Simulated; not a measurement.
NaCl: several calculations on one system

**1. Vibrations**

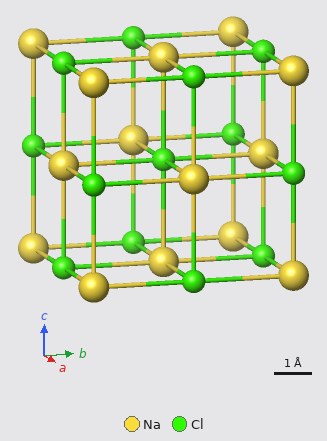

Normal modes of solid NaCl relaxed at −1 GPa, at the zone centre. The picture is a ball-and-stick view of the conventional cell (4 times the calculation's cell), seen slightly off an axis. Lengths and directions refer to the drawn axes.

All numbers below come from DFT PBE, scalar-relativistic, plane waves, PAW. Settings: plane-wave cutoff 420 eV; k-point mesh 8 × 8 × 8; occupations fixed; target pressure -1 GPa; no spin polarisation.

Frequencies are those without the non-analytic (LO–TO) term.

List the optical modes.

The calculation's cell holds 2 atoms, so there are 3 optical modes, in 1 level. The optical modes span T₁u. No level is unstable.

```
level  symmetry  frequency (cm⁻¹)         activity
    1       T₁u               132  infrared-active
```

The displacement patterns (one member of each degenerate set):

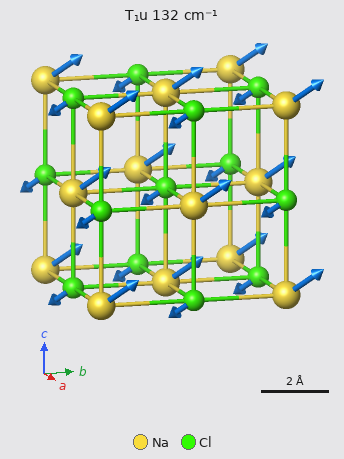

**2. Vibrations**

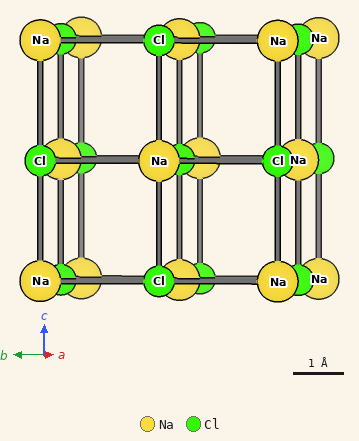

Phonons of solid NaCl relaxed at 30 GPa, space group Fm-3m (No. 225), at the zone centre. A ball-and-stick model of the conventional cell (4 times the calculation's cell), seen from a free direction. Lengths and directions refer to the drawn axes.

Method: DFT PBEsol, scalar-relativistic, plane waves, PAW.

The input:
```yaml
crystal:
  lattice:
    - [0.0, 2.4306419722, 2.4306419722]
    - [2.4306419722, 0.0, 2.4306419722]
    - [2.4306419722, 2.4306419722, 0.0]
  atoms:
    - { symbol: Na, position: [0.0, 0.0, 0.0] }
    - { symbol: Cl, position: [0.5, 0.5, 0.5] }
basis:
  ecutwfc: 420
kpoints:
  mp_grid: { grid: [8, 8, 8] }
hamiltonian:
  xc: pbesol
scf:
  occupations: { method: fixed }
output:
  eigenvalues: true
phonons:
  method: dfpt
  dielectric: true
  rigid_motions: translations
  eigenvectors: true
```

Command:
```bash
dft run input.yaml --threads 1 --pin off --max-ram 1228MiB --backend cpu --events-out ev --progress --plain --runs-dir out
```

Frequencies are those without the non-analytic (LO–TO) term.

Q: Give the spectrum at this point.

A: The calculation's cell holds 2 atoms, so there are 3 optical modes, in 1 level. The optical modes span T₁u. No level is unstable.

| level | symmetry | frequency (cm⁻¹) | activity |
| --- | --- | --- | --- |
| 1 | T₁u | 378 | infrared-active |

The modes drawn as arrows (one member of each degenerate set):

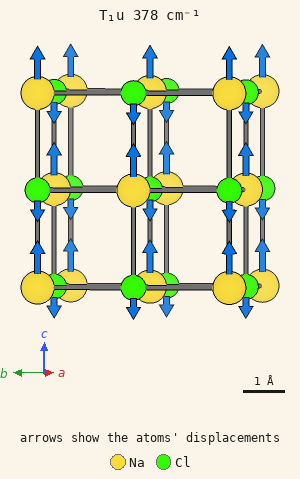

**3. Softest mode**

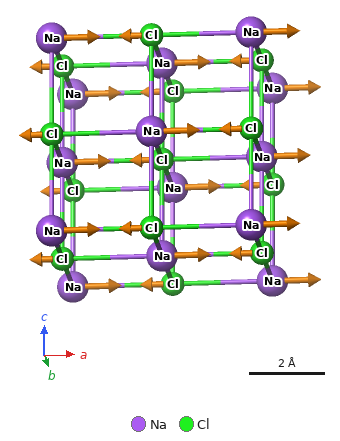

The lowest optical mode of solid NaCl relaxed at 1 GPa, space group Fm-3m (No. 225), at the zone centre. The orange arrows give the relative displacements of the atoms. The picture is a ball-and-stick view of the conventional cell (4 times the calculation's cell), seen from a free direction. Lengths and directions refer to the drawn axes.

Method: DFT LDA, scalar-relativistic, plane waves, PAW.

Input file:
```yaml
crystal:
  lattice:
    - [0.0, 2.7056451204, 2.7056451204]
    - [2.7056451204, 0.0, 2.7056451204]
    - [2.7056451204, 2.7056451204, 0.0]
  atoms:
    - { symbol: Na, position: [0.0, 0.0, 0.0] }
    - { symbol: Cl, position: [0.5, 0.5, 0.5] }
basis:
  ecutwfc: 420
kpoints:
  mp_grid: { grid: [8, 8, 8] }
hamiltonian:
  xc: lda
scf:
  occupations: { method: fixed }
output:
  eigenvalues: true
phonons:
  method: dfpt
  dielectric: true
  rigid_motions: translations
  eigenvectors: true
```

Launched with:
```bash
dft run input.yaml --threads 1 --pin off --max-ram 1228MiB --backend cpu --events-out ev --progress --plain --runs-dir out
```

Frequencies are those without the non-analytic (LO–TO) term.

Q: Is this crystal at a minimum with respect to the drawn distortion?

A: Yes: this softest mode has a real frequency, and so have all others here. That speaks for this wave vector alone: the rest of the zone isn't judged here. This is the T₁u mode (triply degenerate; one member of the set is drawn) at 202 cm⁻¹, the only optical level, infrared-active by symmetry. The Na sublattice moves against the Cl sublattice, along a; it stretches short Cl–Na bonds (2.71 Å); the kinetic energy is shared as Na 61 %, Cl 39 %. Its infrared intensity is 5.6 (D/Å)²/amu for the set. The value is the transverse one; the longitudinal partner lies at 279 cm⁻¹.

Wall time of the runs: PBEsol phonon run, 15 s; LDA phonon run, 22 s; PBE phonon run, 27 s. They ran on one thread of Arm Neoverse N1. This isn't a like-for-like benchmark. The hosts were shared, so the times are rough. The program was a development build.
